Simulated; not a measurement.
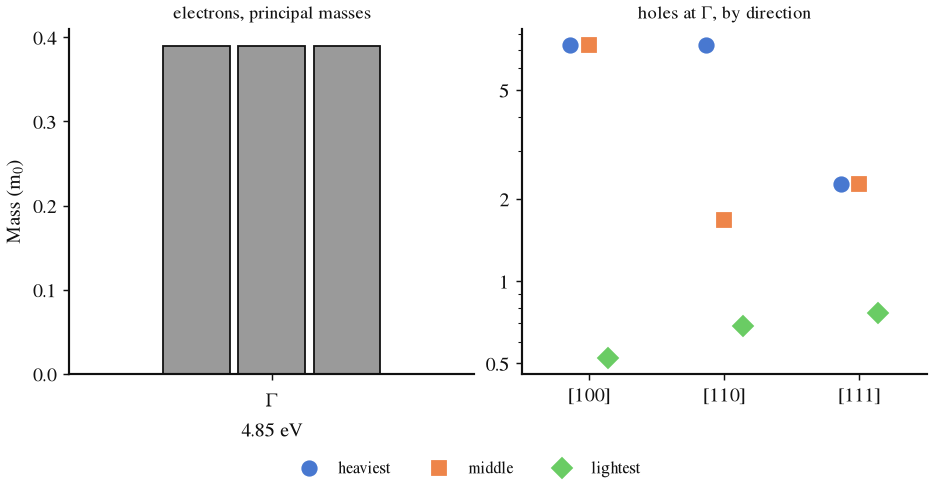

Effective masses at the band extrema of rocksalt RbCl, space group Fm-3m (No. 225), 2 atoms in the primitive cell, in a cell relaxed beforehand (cubic a = 6.377 Å), in units of the free-electron mass, from finite differences of the levels. Left, the three principal masses of each conduction valley, with its energy above the valence top; right, the masses of the bands that meet at the valence top.

LDA, built-in PAW set, no spin polarisation, no spin-orbit coupling, 6×6×6 k mesh, 420 eV cutoff, fixed occupations.

What are the masses of the lowest valley?

It lies at Γ, 4.85 eV above the valence top, and is isotropic with m* = 0.39.

How do the hole masses depend on direction?

Along [100] 7.31, 7.31 and 0.522; along [110] 7.31, 1.68 and 0.687; along [111] 2.26, 2.26 and 0.767.

The PAW data sets were made with another functional. LDA, GGA and most meta-GGA functionals understate gaps. Without spin-orbit coupling the bands that meet at the top aren't the heavy and light holes of experiment. An understated gap makes light masses too light.

The run behind this (2 atoms in its input) took 2.2 s on one thread of Arm Neoverse V2, with a peak memory of 0.23 GiB. Command: `dft run input.yaml --threads 1 --pin off --max-ram 3072MiB --backend cpu --events-out ev --progress --plain --runs-dir out`. The host was shared, so the time is rough. The program was a development build.
